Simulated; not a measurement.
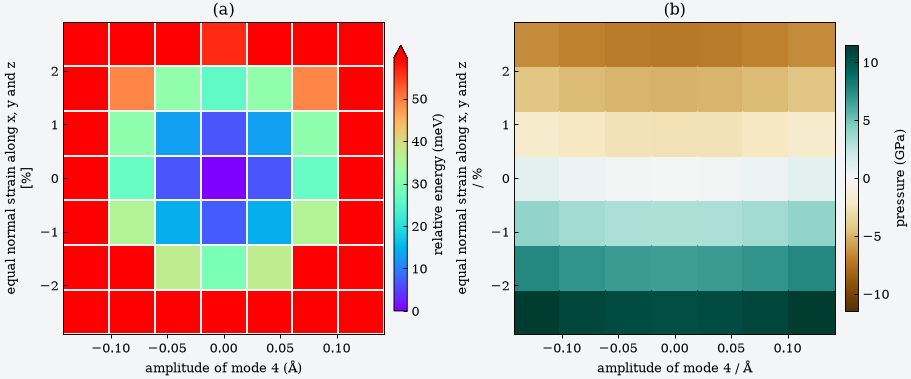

MgRh (Pm-3m, No. 221; 2 atoms in the cell). 
- The energy is mapped over a normal mode and a strain (zone-centre modes of the 2-atom cell of this scan) (x, y and z along the cube axes).
- First axis: amplitude of mode 4 (271 cm⁻¹), largest displacement in the unstrained cell. Second axis: equal normal strain along x, y and z.
- Nothing is relaxed (the pattern is fixed in fractional coordinates).
- The grid has 7 × 7 points; 28 points were computed and 21 follow by symmetry.
- Points are written as (first, second).
- Energies are in meV per cell, from the lowest grid point.
- All numbers below come from DFT PBE, scalar-relativistic, plane waves, PAW. Settings: cutoff 520 eV, k-mesh 14×14×14, gaussian smearing 0.15 eV, no spin polarisation.

Panel (a) is the energy and panel (b) the computed pressure on the same grid.

In the figure: one coloured cell a grid point, one colour for all values above the top of the scale.

> How does the pressure vary over the map, and what is it at the lowest grid point?

It runs from −7.2 GPa at (0.000 Å, 2.50 %) to 11.5 GPa at (−0.122 Å, −2.50 %). At the lowest grid point, (0.000 Å, 0.00 %), it is 0.0 GPa.

| second ↓, first → | −0.122 | −0.081 | −0.041 | 0.000 | 0.041 | 0.081 | 0.122 |
| --- | --- | --- | --- | --- | --- | --- | --- |
| 2.50 | −6.5 | −6.9 | −7.1 | −7.2 | −7.1 | −6.9 | −6.5 |
| 1.67 | −4.3 | −4.8 | −5.0 | −5.1 | −5.0 | −4.8 | −4.3 |
| 0.83 | −1.9 | −2.3 | −2.6 | −2.7 | −2.6 | −2.3 | −1.9 |
| 0.00 | 0.9 | 0.4 | 0.1 | 0.0 | 0.1 | 0.4 | 0.9 |
| −0.83 | 4.0 | 3.5 | 3.2 | 3.1 | 3.2 | 3.5 | 4.0 |
| −1.67 | 7.5 | 7.0 | 6.7 | 6.5 | 6.7 | 7.0 | 7.5 |
| −2.50 | 11.5 | 10.9 | 10.5 | 10.4 | 10.5 | 10.9 | 11.5 |

Time and hardware: the run behind this (2 atoms in its input) took 10 min of wall time on one thread of Arm Neoverse N1. Launch command: `dft run input.yaml --threads 1 --pin off --max-ram 2048MiB --backend cpu --events-out ev --progress --plain --runs-dir out`. The host was shared with other jobs. The program was a development build.
